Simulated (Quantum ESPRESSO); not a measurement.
# A series of single points on LaBi

System: LaBi (Fm-3m, 2 atoms in the cell).
Method: Kohn-Sham DFT of a periodic cell, PBEsol, PseudoDojo 0.4.1 SR PBEsol standard, no spin polarisation (Quantum ESPRESSO 7.5).

The 7 runs differ only in the geometry, by an even scaling of the cell at fixed fractional positions. The structure derives from an entry of the Crystallography Open Database.

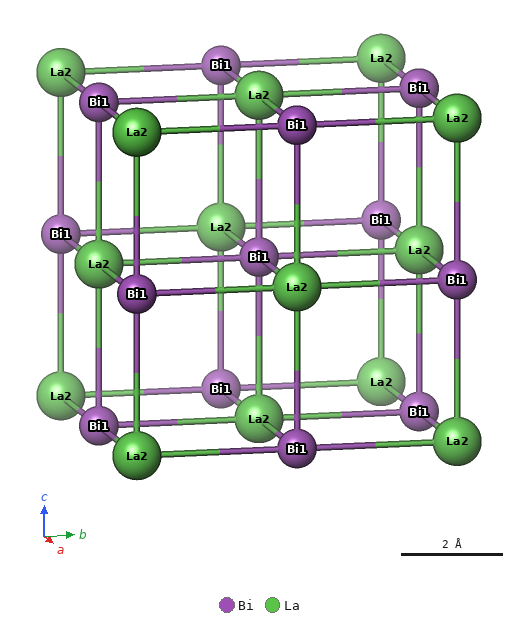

Figure 1. The structure of run 4 (ball-and-stick view of the cell 4 times as large as that of the calculation, set on its symmetry axes, seen slightly off an axis; atoms are numbered from 1 in the order of the input). An atom can appear more than once, as a periodic image.

**Input file of run 4**
```
&CONTROL
  calculation = 'scf'
  prefix = 'pwscf'
  outdir = './tmp'
  pseudo_dir = './pseudo'
  tprnfor = .true.
  tstress = .true.
  disk_io = 'low'
/
&SYSTEM
  ibrav = 0
  nat = 2
  ntyp = 2
  ecutwfc = 110
  nbnd = 20
  occupations = 'smearing'
  smearing = 'fd'
  degauss = 0.00367493
/
&ELECTRONS
  conv_thr = 4d-10
  electron_maxstep = 120
  mixing_beta = 0.5
/
ATOMIC_SPECIES
Bi   208.9804 Bi.upf
La   138.9055 La.upf
CELL_PARAMETERS angstrom
   0.0000000000    3.2825000000    3.2825000000
   3.2825000000    0.0000000000    3.2825000000
   3.2825000000    3.2825000000    0.0000000000
ATOMIC_POSITIONS crystal
Bi     0.5000000000    0.5000000000    0.5000000000
La     0.0000000000    0.0000000000    0.0000000000
K_POINTS automatic
7 7 7 0 0 0
```

**File pp_density.in of run 4**
```
&INPUTPP
  prefix = 'pwscf'
  outdir = './tmp'
  filplot = 'density.dat'
  plot_num = 0
/
&PLOT
  nfile = 1
  filepp(1) = 'density.dat'
  iflag = 3
  output_format = 6
  fileout = 'density.cube'
/
```

**File pp_potential.in of run 4**
```
&INPUTPP
  prefix = 'pwscf'
  outdir = './tmp'
  filplot = 'potential.dat'
  plot_num = 11
/
&PLOT
  nfile = 1
  filepp(1) = 'potential.dat'
  iflag = 3
  output_format = 6
  fileout = 'potential.cube'
/
```

**File pp_elf.in of run 4**
```
&INPUTPP
  prefix = 'pwscf'
  outdir = './tmp'
  filplot = 'elf.dat'
  plot_num = 8
/
&PLOT
  nfile = 1
  filepp(1) = 'elf.dat'
  iflag = 3
  output_format = 6
  fileout = 'elf.cube'
/
```

Command:
```bash
OMP_NUM_THREADS=1 mpirun -n 2 pw.x -nk 2 -in pw.in > pw.out
OMP_NUM_THREADS=1 mpirun -n 1 pp.x -in pp_density.in > pp_density.out
OMP_NUM_THREADS=1 mpirun -n 1 pp.x -in pp_potential.in > pp_potential.out
OMP_NUM_THREADS=1 mpirun -n 1 pp.x -in pp_elf.in > pp_elf.out
```

Lattice vectors (Å) and fractional positions of run 4:
```
   0.000000    3.282500    3.282500
   3.282500    0.000000    3.282500
   3.282500    3.282500    0.000000
Bi  0.500000  0.500000  0.500000
La  0.000000  0.000000  0.000000
```

Run 3 has the same physical settings and fractional positions; its lattice vectors (Å) are:
```
   0.000000    3.260469    3.260469
   3.260469    0.000000    3.260469
   3.260469    3.260469    0.000000
```

**Results, with one run withheld**

| run | volume per atom (Å³) | free energy per atom, from the lowest run given (meV) | pressure (GPa) |
| --- | --- | --- | --- |
| 1 | 33.246 | 20.38 | 3.47 |
| 2 | 33.954 | 8.08 | 2.11 |
| 3 | 34.661 | ? | ? |
| 4 | 35.368 | 0.00 | −0.21 |
| 5 | 36.076 | 3.14 | −1.20 |
| 6 | 36.783 | 10.41 | −2.09 |
| 7 | 37.490 | 21.40 | −2.88 |

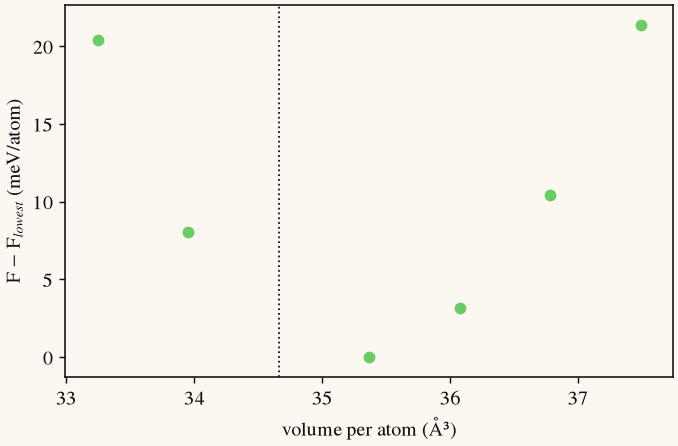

Figure 2. Free energy per atom of the runs given; the dotted line marks run 3.

Estimate the energy of run 3 from the others.

A cubic polynomial in V^(−2/3) (the Birch–Murnaghan form), fitted to the 6 runs given, misses them by at most 0.01 meV per atom. With x = V^(−2/3) − 0.09270 Å⁻², it reads F = 0.10437 − 1062.9 x + 1.5115e+06 x² + 2.2481e+06 x³ (meV per atom). At run 3 it gives 1.48 meV per atom, and the run itself gives 1.48. The slope of the fit gives a pressure −dF/dV of 0.89 GPa there, and the run prints 0.89 GPa. The fit has its minimum at 35.230 Å³ per atom, where V d²F/dV² gives 53 GPa: the bulk modulus at this level, since symmetry fixes the shape and the positions.

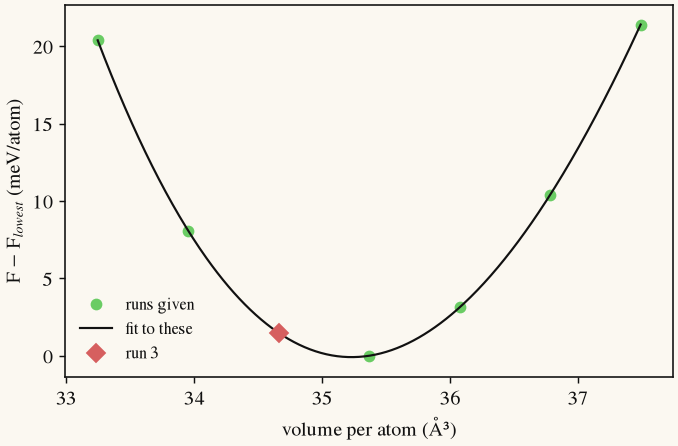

Figure 3. The fit and the withheld run.

**Some lines of the output (run 3)**
```
[...]
     number of k points=    20  Fermi-Dirac smearing, width (Ry)=  0.0037
     total energy              =    -234.23666139 Ry
     total energy              =    -234.23720552 Ry
     total energy              =    -234.23761350 Ry
     total energy              =    -234.23773486 Ry
     total energy              =    -234.23773649 Ry
     total energy              =    -234.23773683 Ry
     total energy              =    -234.23773687 Ry
     total energy              =    -234.23773688 Ry
     the Fermi energy is    10.5196 ev
!    total energy              =    -234.23773688 Ry
     The total energy is F=E-TS. E is the sum of the following terms:
     Computing stress (Cartesian axis) and pressure
          total   stress  (Ry/bohr**3)                   (kbar)     P=        8.91
```

Notes: Spin–orbit coupling is left out, which matters for Bi.

Cost: 7 timed runs behind this (PBEsol single point; inputs of 2 atoms) needed 15 to 20 s of wall time each (median 16 s), on 2 MPI ranks of AMD EPYC 9R45 (Zen 5). The hosts were shared with other jobs, which can slow a run.
